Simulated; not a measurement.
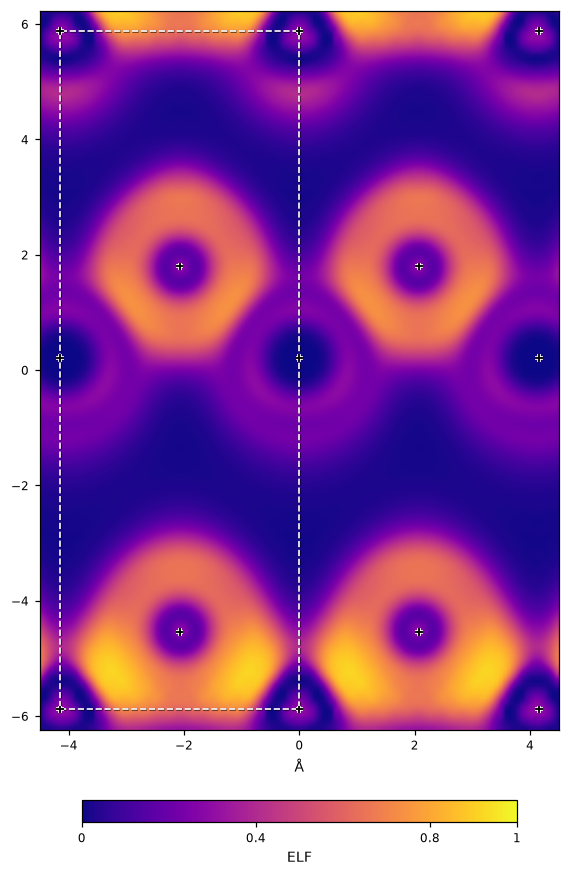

The electron localisation function on a plane through atoms (crosses mark nuclei in the plane).

Computed with DFT PBEsol, scalar-relativistic, plane waves, PAW.

Candidates:
A. AlInAs2, a = 4.15 Å, b = 4.15 Å, c = 11.76 Å, α = 90.00°, β = 90.00°, γ = 90.00°. Space group P-4m2.
B. AlN, a = 4.38 Å, b = 4.38 Å, c = 4.38 Å, α = 90.00°, β = 90.00°, γ = 90.00°. Space group F-43m; a structure from a database of computed crystals, not necessarily the ambient phase.
C. SiC, a = 4.36 Å, b = 4.36 Å, c = 4.36 Å, α = 90.00°, β = 90.00°, γ = 90.00°. Space group F-43m.

Question: Which candidate gave the map?

Answer: Candidate A: AlInAs2 on the (100) plane of the conventional cell, which holds Al, As and In. Al–As (2.48 Å): the ELF peaks at about 0.90 between the atoms: a covalent bond. In–As (2.62 Å): the ELF peaks at about 0.75 between the atoms.

Time and hardware: 3 timed runs behind this (PBEsol cell relaxation; inputs of 2 to 8 atoms) took 0.61 s to 4.4 min of wall time each, on 1 to 4 threads of various AMD EPYC, Arm Neoverse and Intel Xeon processors. The hosts were shared, and the program was a development build.
